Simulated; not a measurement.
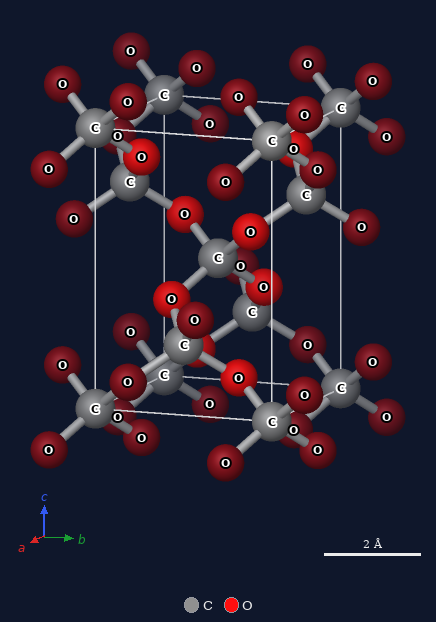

Fig. 1: The structure as given in the input (ball-and-stick view of the cell 2 times as large as that of the calculation, set on its symmetry axes, seen slightly off an axis; neighbours outside the cell are drawn fainter). An atom can appear more than once, as a periodic image.

## Band-structure calculation of CO$_{2}$

- system: CO$_{2}$ (I-42d, 6 atoms in the cell)
- method: DFT PBE, scalar-relativistic, plane waves, PAW, no spin polarisation

The structure derives from an entry of the Crystallography Open Database.

Input:
```yaml
crystal:
  lattice:
    - [-1.9824135382, 1.9824135382, 2.9913663684]
    - [1.9824135382, -1.9824135382, 2.9913663684]
    - [1.9824135382, 1.9824135382, -2.9913663684]
  atoms:
    - { symbol: C, position: [0.0, 0.0, 0.0] }
    - { symbol: C, position: [0.75, 0.25, 0.5] }
    - { symbol: O, position: [0.375, 0.2893122308, 0.4143122308] }
    - { symbol: O, position: [0.7106877692, 0.125, 0.0856877692] }
    - { symbol: O, position: [0.875, 0.9606877692, 0.5856877692] }
    - { symbol: O, position: [0.0393122308, 0.625, 0.9143122308] }
basis:
  ecutwfc: 420
  ecutrho_ratio: 4
kpoints:
  mp_grid: { grid: [10, 10, 10] }
  band_path:
    path:
      - [[0.0, 0.0, 0.0], [0.0, 0.0, 0.5], [0.25, 0.25, 0.25], [0.0, 0.5, 0.0], [0.0, 0.0, 0.0], [0.5, 0.5, -0.5], [0.3597967, 0.6402033, -0.3597967]]
      - [[-0.3597967, 0.3597967, 0.3597967], [0.0, 0.0, 0.0]]
      - [[0.0, 0.0, 0.5], [-0.21959341, 0.21959341, 0.5]]
      - [[0.5, 0.5, -0.21959341], [0.5, 0.5, -0.5]]
    npoints: 14
hamiltonian:
  xc: pbe
scf:
  occupations: { method: gaussian, width: 0.05 }
  n_extra_bands: 15
output:
  forces: true
  stress: true
  eigenvalues: true
  populations: true
  dos: { projected: true, de: 0.02, nscf_kmesh: { grid: [15, 15, 15] } }
  bader: true
  write_density: true
  write_potential: true
  elf: true
  volumetric_format: npy
```

Hardware: 4 threads of Arm Neoverse V1, 24 GiB of memory available, shared host.

Command:
```bash
dft run input.yaml --threads 4 --pin off --max-ram 7168MiB --backend cpu --events-out ev --progress --plain --runs-dir out
```

Log:
```
scf.n_extra_bands = 15 over 16 filled bands (N_el = 32.0): the run solves 31 bands
Engine: dft, aarch64-unknown-linux-gnu
Pseudopotentials: kind: paw
Pseudopotential: C, paw, valence charge 4, recommended cutoff 420 eV (normal), C.paw
Pseudopotential: O, paw, valence charge 6, recommended cutoff 420 eV (normal), O.paw
Functional definition: PBE
  parameter kappa = 0.804
  parameter beta = 0.06672455060314922
  exchange = pbe_x(kappa = kappa, mu = beta*pi^2/3)
  correlation = pbe_c(beta = beta)
Crystal: 6 atoms, lattice volume = 47.024 Å³
Basis set: ecut = 420 eV, 909 PW (Γ), exchange–correlation on 60×60×60 points (8 copies of the dense FFT grid, shifted against one another)
Bands: 31, of which v1, the nominal top of the filled ones, is band 16 counted from 1 (15 counted from 0)
Symmetry: 8 space group operations
Space group: I-42d (ITA 122), of the structure as read, at distance tolerance 3.6e-5 Å
k-points: 102 of 1000 (time reversal used)
Non-local potential: C, projectors of the file, l = 0: 2, l = 1: 2, l = 2: 1
Non-local potential: O, projectors of the file, l = 0: 2, l = 1: 2, l = 2: 1
PAW form: soft (Blöchl's): semilocal exchange-correlation on the pseudo side does not see the compensation charge
PAW one-centre angular grid: C, 110 points (default); XC on 64 Gauss nodes
PAW one-centre angular grid: O, 110 points (default); XC on 64 Gauss nodes
Initial density: superposition of atomic densities (neutral atoms: chi_scale 0, normalization atom), corrected by the library's trained network
Initial wavefunctions: pseudopotential atomic-orbital guess
Functional: x = pbe(κ = 0.804, μ = 0.2195149727645171), c = pbe(β = 0.06672455060314922)
SCF iter   1: F=—  HF=-2766.904268 eV  |F-HF|=—  |Δ(HF+E_count)|=         —  Δρ=5.91e-3  dr2=1.03e-2  ethr=1.77e-3  ⟨swp⟩=6.0  Hψ=14703  notcnv=0  defer=79
preconditioner: auto → none  [insulator: Δε(μ)=7.762 eV  Ē_g=23.335 eV  σ=0.050 eV  W_gap=1.00  n_scr=14 (ndim 8)  ℏωp=30.6 eV  f_vac=0.041  D(μ)=0.00/eV (n_scr^D=0)  ε∞_Penn≈2.7]
SCF iter   2: F=—  HF=-2766.904570 eV  |F-HF|=—  |Δ(HF+E_count)|=   3.02e-4  Δρ=2.97e-3  dr2=1.54e-3  ethr=3.23e-5  ⟨swp⟩=2.1  Hψ=5612  notcnv=0  defer=990
SCF iter   3: F=—  HF=-2766.904682 eV  |F-HF|=—  |Δ(HF+E_count)|=   1.12e-4  Δρ=1.34e-3  dr2=1.76e-4  ethr=4.81e-6  ⟨swp⟩=2.3  Hψ=3605  notcnv=0  defer=990
SCF iter   4: F=—  HF=-2766.904964 eV  |F-HF|=—  |Δ(HF+E_count)|=   2.82e-4  Δρ=3.27e-4  dr2=1.13e-5  ethr=5.49e-7  ⟨swp⟩=3.0  Hψ=3974  notcnv=0  defer=990
SCF iter   5: F=—  HF=-2766.904986 eV  |F-HF|=—  |Δ(HF+E_count)|=   2.19e-5  Δρ=3.43e-5  dr2=1.56e-7  ethr=3.52e-8  ⟨swp⟩=2.8  Hψ=4127  notcnv=0  defer=990
SCF iter   6: F=-2766.904986 eV  HF=-2766.904986 eV  |F-HF|=2.61e-9  |Δ(HF+E_count)|=   4.77e-7  Δρ=2.44e-6  dr2=1.12e-9  ethr=3.13e-10  ⟨swp⟩=12.5  Hψ=21227  notcnv=0
SCF 1 converged in 6 iterations: F = -2766.904986 eV  dr2 = 1.12e-9
  greatest PAW one-centre occupation: 0.865 electrons in one spin orbital (limit 2), on the O atom at site 3 (counted from 0), in its partial waves of l = 0
```

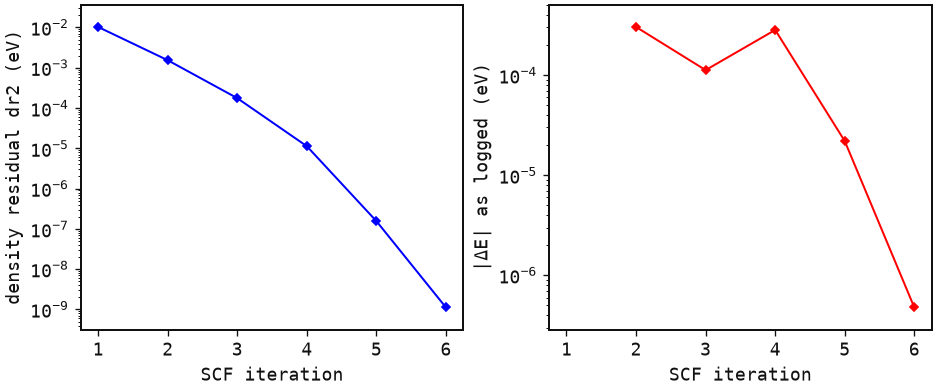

Fig. 2: Convergence of the self-consistent field: density residual dr2 and size of the energy change against the SCF iteration. The residual falls at every step.

```
NSCF: frozen V_eff on 130 k-points
NSCF: frozen V_eff on 288 k-points
SCF converged after 6 iterations
Free energy (F): -2766.904986 eV
Harris-Foulkes:  -2766.904986 eV  (|F-HF|=2.61e-9)
Internal energy: -2766.904986 eV  (E = F + TS)
E sigma→0 (E₀):  -2766.904986 eV
Fermi energy:    8.815929 eV
--- Per-component energies (eV) ---
  E_band       = -115.676720
  E_kinetic    = 881.833578
  E_local      = -1773.687691  (includes V_loc(G=0)·N_el)
  E_nonlocal   = 244.162440
  E_hartree    = 590.256860
  E_xc         = -387.578609
  E_vxc        = -491.237381  (∫ρ·V_xc dr)
  E_paw        = -831.669878  (= ΣΔE_a)
  E_vpaw       = -157.270805  (= ΣTr[D̂ρ^β])
  E_aug_tail   = 0.010032  (compensation charges beyond the density's cutoff)
  E_ewald      = -1490.231718
  E_smearing   = -0.000000  (= −TS)
  E_closure    = 0.000000  (closes the sum)
  Σ components = -2766.904986   (vs F -2766.904986, Δ=0.00e0)
--- Forces (eV/Å), atoms counted from 1 ---
  atom   1  C     -0.00000000     0.00000000    -0.00000000
  atom   2  C     -0.00000000     0.00000000    -0.00000000
  atom   3  O      0.00012786     0.00000000     0.00000000
  atom   4  O      0.00000000    -0.00012786     0.00000000
  atom   5  O     -0.00012786     0.00000000     0.00000000
  atom   6  O      0.00000000     0.00012786     0.00000000
  max |Σ_I F_I| component: 6.25e-17 eV/Å
--- Stress (GPa, compression-positive) ---
        0.003564       0.000000       0.000000
        0.000000       0.003564      -0.000000
        0.000000      -0.000000      -0.006893
  P = ⅓ Tr σ = 0.0001 GPa (0.001 kbar)
--- Band table (eV; the first three rows and the last of 102) ---
  k-point 0: bands = ["-18.9478", "-13.9102", "-13.9102", "-13.2278", "-9.5537", "-4.6280", "-4.6280", "-3.3408", "0.5019", "1.3546", "2.5863", "3.7798", "3.7798", "4.0907", "4.0907", "4.5385", "12.6694", "14.0759", "14.2167", "14.2167", "17.2692", "17.5052", "18.3899", "20.1078", "20.1078", "22.6278", "22.7226", "24.5928", "24.5928", "24.6221", "26.9029"]
  k-point 1: bands = ["-18.8608", "-14.1515", "-13.9301", "-13.2799", "-9.3101", "-4.7633", "-4.4953", "-3.2255", "0.3998", "1.5193", "2.6503", "3.6638", "3.8628", "3.9255", "4.0269", "4.4434", "12.7525", "14.1688", "14.3313", "14.3411", "17.2402", "17.4584", "18.3157", "20.0646", "20.2863", "22.1623", "22.6910", "24.3473", "24.7326", "24.7696", "27.3234"]
  k-point 2: bands = ["-18.6039", "-14.7373", "-13.9769", "-13.4293", "-8.7074", "-5.0843", "-4.1308", "-2.9672", "0.1587", "1.9053", "2.8185", "2.9463", "3.8539", "3.8583", "4.0914", "4.3373", "12.9221", "14.1304", "14.7102", "14.7454", "17.1097", "17.5994", "18.0250", "19.8281", "20.6225", "21.2100", "22.6693", "24.0092", "24.8798", "25.5836", "27.7928"]
  k-point 101: bands = ["-16.9385", "-16.9385", "-14.1750", "-14.1750", "-5.5248", "-5.5248", "-3.3609", "-3.3609", "1.7438", "1.7438", "1.8567", "1.8567", "2.1306", "2.1306", "4.9623", "4.9623", "13.8962", "13.8962", "15.5699", "15.5699", "16.3898", "16.3898", "19.1862", "19.1862", "20.5982", "20.5982", "23.8246", "23.8246", "24.3480", "24.3480", "27.9917"]
--- Löwdin populations: 6 sites ---
  site symbol       q [e]
     0      C      3.2359
     1      C      3.2359
     2      O      6.2990
     3      O      6.2990
     4      O      6.2990
     5      O      6.2990
  spilling = 0.010381 (of n_electrons = 32.000000)
--- Bader charges: 6 sites ---
  site symbol  charge [e]  shift [e]
     0      C      2.0174     0.0039
     1      C      2.0174     0.0039
     2      O     -1.0086     0.0020
     3      O     -1.0087     0.0019
     4      O     -1.0087     0.0020
     5      O     -1.0088     0.0019
  estimated error of the sums over rays = 3.4e-4 e
```

File bader_charges.tsv:
```
# site	symbol	x_ang	y_ang	z_ang	partial_charge_e	electrons	volume_ang3	relative_density_drop	shared_charge_e	partial_wave_shift_e
# quadrature_error_electrons = 3.4e-4
0	C	0.0000	0.0000	0.0000	2.01738	3.98262	2.59	-	2.01738	0.00387
1	C	0.0000	1.9824	1.4957	2.01738	3.98262	2.59	-	2.01738	0.00390
2	O	0.6515	0.9912	0.7478	-1.00861	9.00861	10.46	-	-1.00861	0.00197
3	O	-0.9912	1.3309	2.2435	-1.00870	9.00870	10.46	-	-1.00870	0.00194
4	O	1.3309	0.9912	3.7392	-1.00870	9.00870	10.46	-	-1.00870	0.00198
5	O	2.9736	0.6515	-0.7478	-1.00876	9.00876	10.46	-	-1.00876	0.00187
```

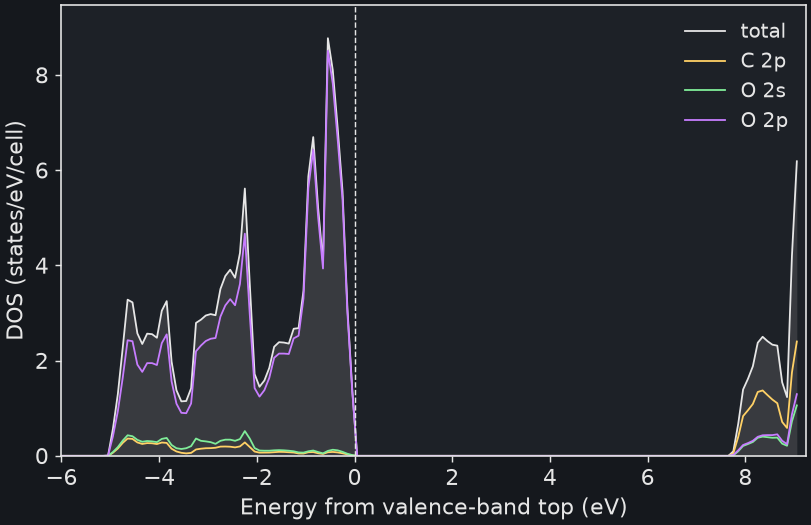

Fig. 3: Density of states (projected on Löwdin-orthogonalised atomic shells), with energies from the valence-band top. There is a gap of 7.71 eV on the k-point mesh.

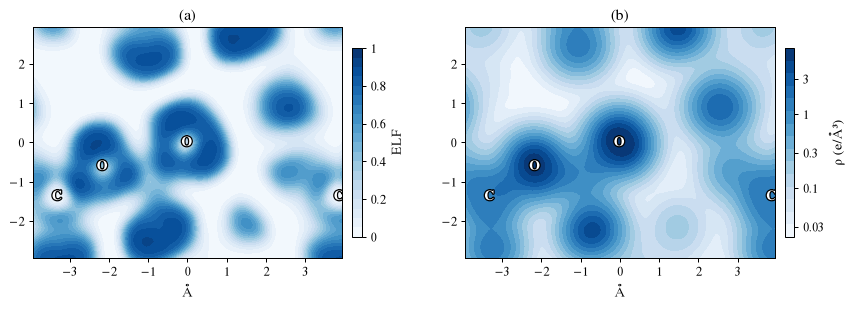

Fig. 4: (a) electron localisation function; (b) valence pseudo-density on the (111) plane of the conventional cell. The section cuts through C and O sites. Away from the nuclei the density in this plane falls to 0.02 e/Å³ at its lowest. The plotted fields are those of the smooth pseudo-waves, so they aren't physical inside the PAW spheres.

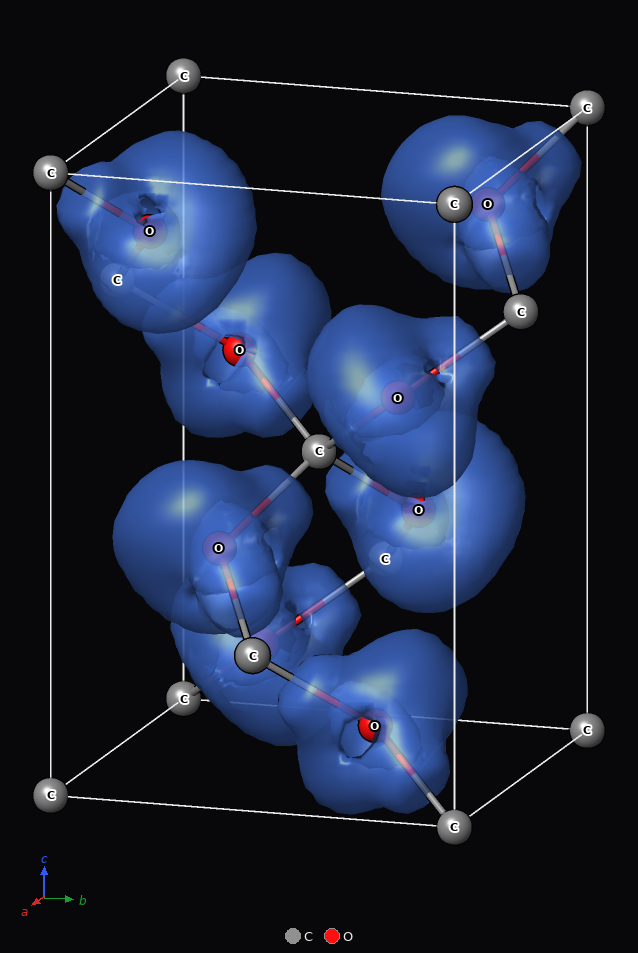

Fig. 5: Isosurface of the electron localisation function at 0.7 (blue), seen slightly off an axis. Only the valence region is drawn (cores and ρ < 0.01 e/Å³ removed). Sticks mark near contacts. The outline is the cell set on symmetry axes.

Key numbers:

```json
{"quantity": "outcome", "value": "converged"}
{"quantity": "space group (tolerance 0.01 Å)", "value": "I-42d (122)"}
{"quantity": "electrons treated", "value": "32"}
{"quantity": "free energy", "value": "−2766.9050 eV"}
{"quantity": "Fermi energy", "value": "8.816 eV"}
{"quantity": "gap on the k-point mesh", "value": "7.71 eV"}
{"quantity": "gap on the band path", "value": "7.71 eV"}
{"quantity": "pressure", "value": "0.00 GPa"}
{"quantity": "largest force (length of the vector)", "value": "under 0.001 eV/Å"}
{"quantity": "wall time", "value": "30 s (CPU time 2 min)"}
{"quantity": "peak memory", "value": "0.5 GiB"}
```
